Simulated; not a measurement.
Al₃₂N₃₁ (charge +2): geometry relaxation (part 3 of 3)

Al₃₂N₃₁ (defect cell, 63 atoms in the cell, total charge +2); DFT PBE, scalar-relativistic, plane waves, PAW, spin-polarised; cutoff 420 eV, 2×2×2 k-mesh, Gaussian smearing of 0.01 eV, collinear spins. The structure derives from an entry of the Crystallography Open Database.

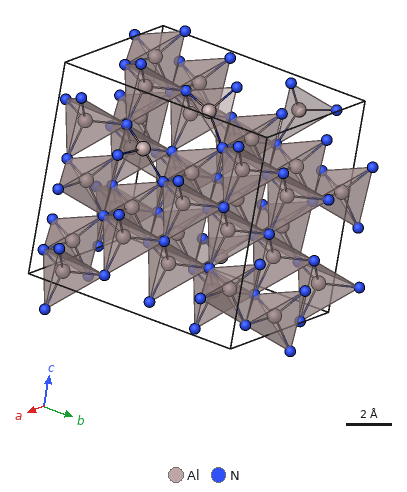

**Figure 1.** The geometry at step 5 of the log (polyhedral view of the cell of the calculation, seen slightly off an axis; polyhedra are completed across the faces of the cell).

Output, continued:
```
  k-point 2 ↑: bands = ["-8.0156", "-7.5227", "-7.4733", "-7.2434", "-7.1796", "-6.8389", "-6.8319", "-6.7819", "-6.7492", "-6.6551", "-6.4833", "-6.3959", "-6.3881", "-6.3416", "-6.2597", "-6.2246", "-6.1053", "-6.0866", "-6.0588", "-6.0344", "-6.0158", "-5.9430", "-5.8767", "-5.8609", "-5.8541", "-5.8293", "-5.7061", "-5.6531", "-5.6015", "-5.5421", "-5.5207", "1.1475", "1.4269", "1.5742", "1.6122", "1.6398", "1.6576", "1.7071", "1.7574", "1.8188",
      "1.8829", "1.9464", "1.9667", "1.9735", "1.9966", "2.0719", "2.1105", "2.3214", "2.3792", "2.5096", "2.7617", "2.7957", "2.8293", "2.8367", "2.8807", "2.9176", "2.9865", "3.0592", "3.2515", "3.3212", "3.3320", "3.3827", "3.4436", "3.4454", "3.4746", "3.4944", "3.8239", "3.8895", "3.9296", "3.9548", "4.0024", "4.0288", "4.1345", "4.2504", "4.2813", "4.3763", "4.4500", "4.5603", "4.6099", "4.6566",
      "4.7041", "4.9156", "5.0139", "5.0452", "5.1026", "5.1290", "5.2038", "5.2411", "5.2737", "5.2975", "5.2985", "5.3366", "5.3627", "5.3967", "5.4196", "5.4283", "5.5109", "5.5131", "5.5800", "5.6230", "5.6574", "5.6787", "5.7033", "5.7294", "5.7409", "5.7560", "5.7694", "5.7825", "5.8076", "5.8384", "5.8680", "5.8713", "5.8951", "5.9001", "5.9257", "5.9646", "6.1570", "6.1921", "6.2435", "6.3394",
      "6.3733", "6.3892", "6.5360", "6.6916", "7.3932", "10.8558", "11.0343", "11.0419", "11.8466", "12.3480", "12.4829", "12.4854", "12.5655", "12.6509", "12.6928", "12.7653", "12.8266", "12.8431", "12.8751", "12.9852", "13.0115", "13.0208", "13.1715", "13.2316", "13.3623", "13.3860", "13.4702", "13.4755", "13.5020", "13.5068", "13.5639", "13.6629", "13.8627", "14.0604", "14.1281", "14.2721", "14.3785", "14.5917", "14.7049", "14.8661",
      "14.9233", "15.0192", "15.1739", "15.3233", "15.5503", "15.5820", "15.5981", "15.7856", "15.8823", "15.8921", "16.0192", "16.0948", "16.1562", "16.1846", "16.2166", "16.2176", "16.2525", "16.2680", "16.2950", "16.3291", "16.3765", "16.3833", "16.6022", "16.6052", "16.6878", "16.7727", "16.8054", "16.8669"]
  k-point 3 ↓: bands = ["-8.0490", "-7.3927", "-7.3536", "-7.2539", "-7.1962", "-7.0621", "-6.7172", "-6.6981", "-6.6444", "-6.6329", "-6.5820", "-6.5153", "-6.4089", "-6.3870", "-6.2280", "-6.1473", "-6.1259", "-6.1174", "-6.0679", "-5.9978", "-5.9119", "-5.8792", "-5.8585", "-5.8151", "-5.7750", "-5.7441", "-5.7298", "-5.6661", "-5.6154", "-5.5642", "-5.5442", "1.1069", "1.4801", "1.5084", "1.5524", "1.6073", "1.6529", "1.6626", "1.7207", "1.8668",
      "1.9247", "1.9766", "1.9984", "2.0397", "2.1580", "2.1993", "2.3419", "2.3892", "2.5371", "2.5967", "2.7468", "2.7874", "2.8251", "2.8497", "2.9470", "3.0100", "3.0526", "3.1065", "3.1269", "3.1589", "3.1988", "3.2533", "3.2977", "3.3686", "3.4810", "3.4859", "3.5723", "3.6676", "3.8332", "3.8759", "3.9546", "4.2671", "4.3235", "4.4917", "4.5287", "4.5849", "4.7101", "4.7307", "4.7697", "4.8016",
      "4.8387", "4.9703", "5.0203", "5.0524", "5.0713", "5.1100", "5.1161", "5.1323", "5.1689", "5.2181", "5.2824", "5.2950", "5.3789", "5.4144", "5.4867", "5.5082", "5.5625", "5.5866", "5.6123", "5.6216", "5.6417", "5.6558", "5.6644", "5.6727", "5.6793", "5.6990", "5.7915", "5.8225", "5.8571", "5.8899", "5.9132", "5.9522", "5.9855", "6.0336", "6.0571", "6.0608", "6.0706", "6.1024", "6.1137", "6.1886",
      "6.2467", "6.3219", "6.5186", "6.7110", "8.4267", "11.2419", "11.4149", "11.5009", "11.8140", "12.0179", "12.3854", "12.5114", "12.5238", "12.5805", "12.6841", "12.7149", "12.7480", "12.9532", "13.0013", "13.0628", "13.1098", "13.1853", "13.3195", "13.3886", "13.4678", "13.4934", "13.5550", "13.5753", "13.6684", "13.7526", "13.8275", "13.8701", "14.0245", "14.1128", "14.2394", "14.3499", "14.5300", "14.6734", "14.8083", "14.9012",
      "14.9482", "15.0423", "15.1475", "15.1843", "15.2468", "15.3602", "15.4792", "15.7730", "15.9312", "16.0567", "16.1037", "16.1265", "16.1462", "16.1753", "16.1903", "16.2247", "16.2310", "16.2443", "16.2695", "16.2909", "16.3322", "16.3785", "16.4443", "16.4942", "16.6163", "16.7700", "16.8552", "16.9622"]
--- Relaxed structure (5 steps of the walk, 5 accepted, 0 SCFs on fresh bases) ---
  F+E_penalty+E_count = -29204.37704586 eV   max|allowed force component| = 1.036e-2 eV/Å
  atoms:
    - { symbol: Al, position: [0.6642569068321179, 0.24781734489722568, 0.9165652059896737] }
    - { symbol: Al, position: [0.9164312473436632, 0.37577521653946566, 0.2942353131957455] }
    - { symbol: Al, position: [0.6671108783215802, -0.0019296694776385118, 0.6663162044303486] }
    - { symbol: Al, position: [0.9164314353821735, 0.12232089533321366, 0.040779906973423596] }
    - { symbol: Al, position: [0.1664377721104757, 0.2503253490422169, 0.4162376389022504] }
    - { symbol: Al, position: [0.6665772379131447, 0.7501332674867772, 0.41656814532756126] }
    - { symbol: Al, position: [0.41319552997205716, 0.3735262422462291, 0.7888409736784128] }
    - { symbol: Al, position: [0.9160968719209683, 0.8751443208812517, 0.7900016280918528] }
    - { symbol: Al, position: [0.1677178228158321, 0.0014094187878884892, 0.16787270195955062] }
    - { symbol: Al, position: [0.6671089727143609, 0.500919311325037, 0.1691652772077437] }
    - { symbol: Al, position: [0.4131965057851842, 0.12447901370826676, 0.539795459910271] }
    - { symbol: Al, position: [0.916097717106367, 0.626222206323609, 0.5410760051638761] }
    - { symbol: Al, position: [0.20256542061319455, 0.7859467354179888, 0.9167433277165721] }
    - { symbol: Al, position: [0.41775629460833386, 0.8766389732592723, 0.29306019339381323] }
    - { symbol: Al, position: [0.16771770841539863, 0.49996897271189766, 0.6664316914692723] }
    - { symbol: Al, position: [0.41775582690282514, 0.6248187977067085, 0.04124154746137641] }
    - { symbol: Al, position: [0.8171980205498588, 0.35502549593108257, 0.6864832661351847] }
    - { symbol: Al, position: [0.09325272075175609, 0.49286483906556555, 0.10051020746408768] }
    - { symbol: Al, position: [0.8332524427036581, 0.12293939980860194, 0.45693496382205745] }
    - { symbol: Al, position: [0.08202836849144346, 0.24852962484382662, 0.8330857337066357] }
    - { symbol: Al, position: [0.334625117991951, 0.37460996289133097, 0.2100011465457816] }
    - { symbol: Al, position: [0.8332511381233378, 0.8764401914554419, 0.21043705360238393] }
    - { symbol: Al, position: [0.5811030358718546, 0.49896874999020463, 0.5822598267130836] }
    - { symbol: Al, position: [0.08262161788541894, -0.000337146730513771, 0.5830839499391993] }
    - { symbol: Al, position: [0.33416674153285963, 0.13017335204029826, 0.9584280063923827] }
    - { symbol: Al, position: [0.8171969616718867, 0.630831483349642, 0.9622981065392587] }
    - { symbol: Al, position: [0.5813540094289209, 0.24860065232560866, 0.33074891934678163] }
    - { symbol: Al, position: [0.08202835634101913, 0.7490667438193649, 0.33362356898730694] }
    - { symbol: Al, position: [0.33416619976954437, 0.8758620196191681, 0.7041175693773649] }
    - { symbol: Al, position: [0.5893675876544284, 0.003032316733525886, 0.08645868293911263] }
    - { symbol: Al, position: [0.3346259473474812, 0.6247508307359828, 0.46013987974876375] }
    - { symbol: Al, position: [0.581354201967146, 0.7507285899520746, 0.8328784373212581] }
    - { symbol: N, position: [0.22573114724754562, 0.6849702908230525, 0.2914754639965188] }
    - { symbol: N, position: [0.9766757941001464, 0.3100249894883434, 0.6674063803848339] }
    - { symbol: N, position: [0.22573233027706513, 0.43437903644893505, 0.040885840528217504] }
    - { symbol: N, position: [0.4757777933377746, 0.5594056328301755, 0.416496653842368] }
    - { symbol: N, position: [0.9768221756515231, 0.059796615934112674, 0.41714920011918055] }
    - { symbol: N, position: [0.7257818757497211, 0.6842442421322397, 0.790846477866211] }
    - { symbol: N, position: [0.22499930424060557, 0.18470691942033732, 0.7911101041235313] }
    - { symbol: N, position: [0.47610356045254193, 0.3100534115108046, 0.16666238738238204] }
    - { symbol: N, position: [0.9766737017755848, 0.8093914516983246, 0.16677346794408893] }
    - { symbol: N, position: [0.7257816466746454, 0.4350596586727222, 0.5416606813758796] }
    - { symbol: N, position: [0.2250001449372099, 0.9340142497217903, 0.540416702865024] }
    - { symbol: N, position: [0.4711781033065743, 0.05471230913279998, 0.9165907615727616] }
    - { symbol: N, position: [0.7264351566397038, 0.18479127109608873, 0.2928112751168381] }
    - { symbol: N, position: [0.47610349623697545, 0.8095655932900909, 0.6661750184813041] }
    - { symbol: N, position: [0.7264356430749284, 0.9337482253063202, 0.04176861069037355] }
    - { symbol: N, position: [0.6415642028393778, 0.1837695173567776, 0.7090690930561433] }
    - { symbol: N, position: [0.8905056114881962, 0.3080351929065477, 0.08259567774318335] }
    - { symbol: N, position: [0.6425981052072525, 0.9346837829446228, 0.4583618129473938] }
    - { symbol: N, position: [0.89227111799631, 0.05875253260138594, 0.8331825072126968] }
    - { symbol: N, position: [0.14241134049531146, 0.184378594084578, 0.20790155541871336] }
    - { symbol: N, position: [0.6425969559826966, 0.6843603644284765, 0.20803882227726267] }
    - { symbol: N, position: [0.39211205983495534, 0.30934100132021725, 0.58289602623164] }
    - { symbol: N, position: [0.8922702262500066, 0.809131299889364, 0.5832632817523868] }
    - { symbol: N, position: [0.14197700759948384, 0.9356111668655028, 0.958644892565466] }
    - { symbol: N, position: [0.6415592802879552, 0.43261866734021426, 0.9579186623625706] }
    - { symbol: N, position: [0.3926357378656373, 0.05953773266799663, 0.33332221622376323] }
    - { symbol: N, position: [0.8922691519784178, 0.5592117796807734, 0.33364158122349163] }
    - { symbol: N, position: [0.14197564119065245, 0.6834549162303497, 0.7064887137503093] }
    - { symbol: N, position: [0.39435785515780775, 0.8095851274320824, 0.08489584883850301] }
    - { symbol: N, position: [0.1424115643201101, 0.4346346224738474, 0.45815625148875017] }
    - { symbol: N, position: [0.392635375263037, 0.5594368611505065, 0.8332224372658202] }
--- Löwdin populations: 63 sites ---
  site symbol       q [e]    m [muB]
     0     Al      1.8968     0.0005
     1     Al      1.8890     0.0017
     2     Al      1.8885     0.0016
     3     Al      1.8890     0.0017
     4     Al      1.8888    -0.0001
     5     Al      1.8893     0.0002
     6     Al      1.8883     0.0017
     7     Al      1.8820    -0.0011
     8     Al      1.8825    -0.0009
     9     Al      1.8885     0.0016
    10     Al      1.8883     0.0017
    11     Al      1.8820    -0.0011
    12     Al      1.9274     0.0925
    13     Al      1.8815    -0.0010
    14     Al      1.8825    -0.0009
    15     Al      1.8815    -0.0010
    16     Al      1.9727     0.1716
    17     Al      1.9733     0.1715
    18     Al      1.8919     0.0042
    19     Al      1.8820    -0.0013
    20     Al      1.8922     0.0039
    21     Al      1.8919     0.0042
    22     Al      1.8829    -0.0011
    23     Al      1.8852     0.0000
    24     Al      1.8898     0.0033
    25     Al      1.9727     0.1717
    26     Al      1.8892     0.0044
    27     Al      1.8820    -0.0013
    28     Al      1.8898     0.0033
    29     Al      1.8916     0.0035
    30     Al      1.8922     0.0039
    31     Al      1.8892     0.0044
    32      N      6.0059     0.0212
    33      N      6.0064     0.0213
    34      N      6.0059     0.0212
    35      N      6.0123     0.0005
    36      N      6.0135     0.0045
    37      N      6.0063     0.0210
    38      N      6.0156     0.0035
    39      N      6.0153     0.0069
    40      N      6.0064     0.0213
    41      N      6.0063     0.0210
    42      N      6.0156     0.0035
    43      N      6.0019    -0.0002
    44      N      6.0129     0.0033
    45      N      6.0153     0.0069
    46      N      6.0129     0.0033
    47      N      6.0005     0.0313
    48      N      6.0002     0.0310
    49      N      6.0135     0.0011
    50      N      6.0168     0.0008
    51      N      6.0135     0.0011
    52      N      6.0135     0.0011
    53      N      6.0162     0.0003
    54      N      6.0159     0.0004
    55      N      6.0093     0.0205
    56      N      6.0005     0.0313
    57      N      6.0148     0.0008
    58      N      6.0168     0.0008
    59      N      6.0093     0.0205
    60      N      6.0096     0.0203
    61      N      6.0135     0.0011
    62      N      6.0148     0.0008
  spilling = 0.007932 (of n_electrons = 249.000000)
```

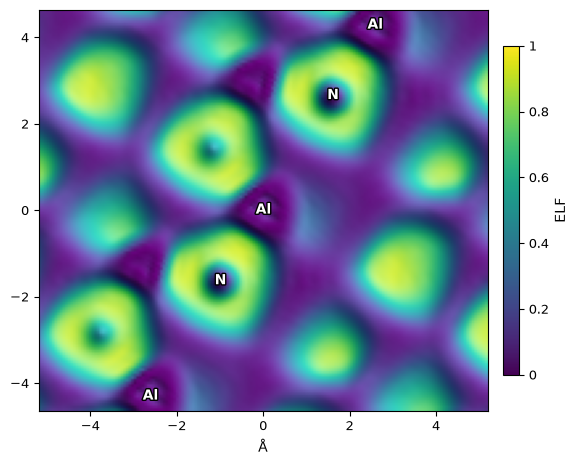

**Figure 2.** Electron localisation function on the (001) plane of the calculation cell. Atoms in the plane: Al and N. The fields are those of the smooth PAW valence density.

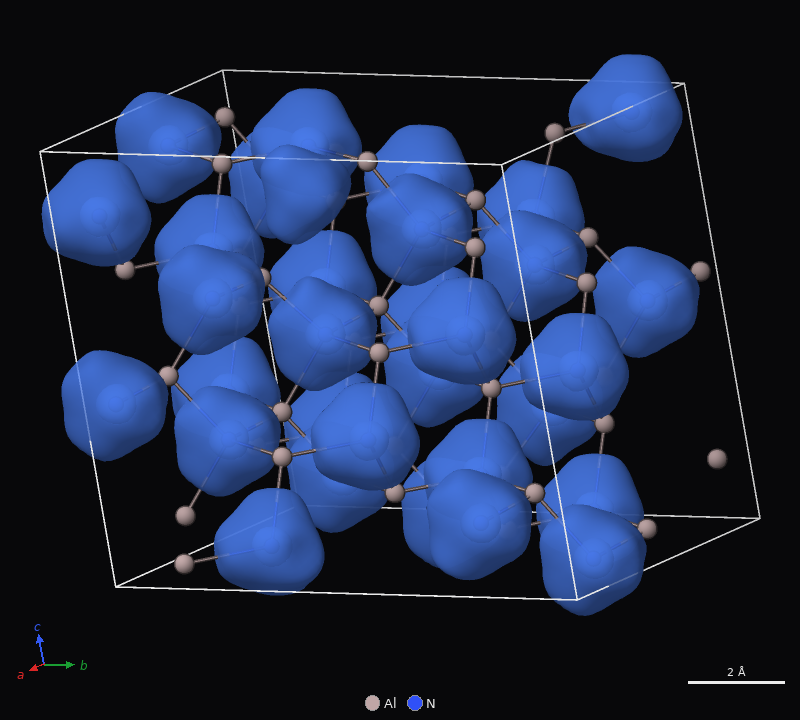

**Figure 3.** Isosurface of the electron localisation function at 0.65 (blue), seen at an oblique angle. Only the valence region is drawn (cores and ρ < 0.01 e/Å³ removed). Sticks mark near contacts. The outline is the calculation cell. Values along some short contacts: Al–N (1.84 Å): the ELF is about 0.85 at the midpoint.

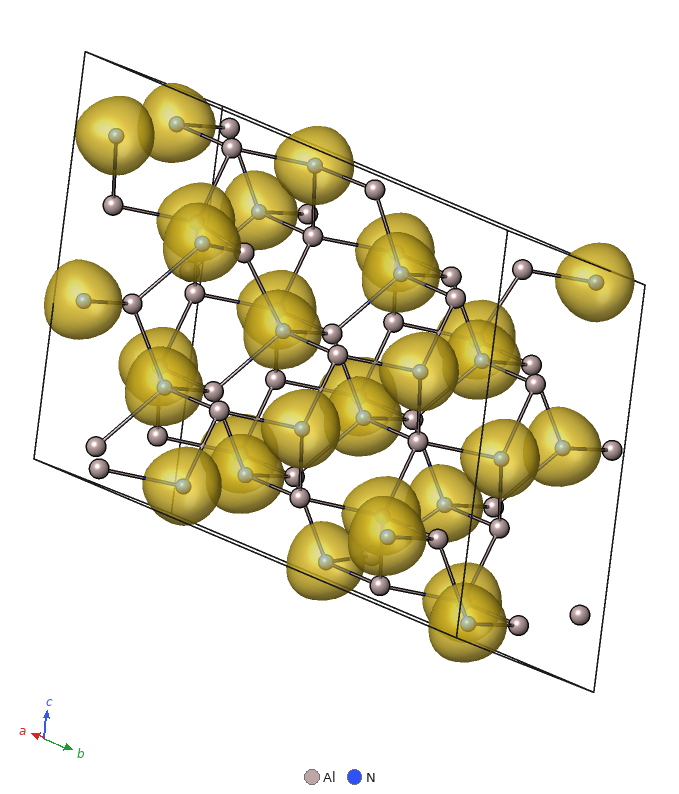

**Figure 4.** Isosurface of the valence electron density at 0.8 e/Å³ (yellow), seen at an oblique angle. Sticks mark near contacts. The outline is the calculation cell. At this value the density breaks into separate islands; it holds about 50 % of the electrons treated as valence. It is pinched off along the Al–N (1.84 Å), Al–N (1.88 Å) and Al–N (1.93 Å) contacts. On the grid the lowest density along these lines, outside the cores, is 0.61 e/Å³ (Al–N, 1.84 Å), 0.57 e/Å³ (Al–N, 1.88 Å) and 0.52 e/Å³ (Al–N, 1.93 Å).

Results in brief:

```json
{"quantity": "outcome", "value": "converged"}
{"quantity": "electrons treated", "value": "249"}
{"quantity": "free energy", "value": "−29204.3770 eV"}
{"quantity": "Fermi energy", "value": "7.911 eV"}
{"quantity": "gap on the k-point mesh", "value": "0.96 eV"}
{"quantity": "net moment of the cell", "value": "1.00 μB"}
{"quantity": "integrated absolute moment", "value": "1.04 μB"}
{"quantity": "final volume", "value": "681.29 Å³"}
{"quantity": "largest force (length of the vector) at the end", "value": "0.010 eV/Å"}
{"quantity": "wall time", "value": "3.5 min (CPU time 22 min)"}
{"quantity": "peak memory", "value": "4.5 GiB"}
```

The cell is charged and computed with a neutralising background, so its energy and pressure depend on the cell and aren't those of a real crystal.
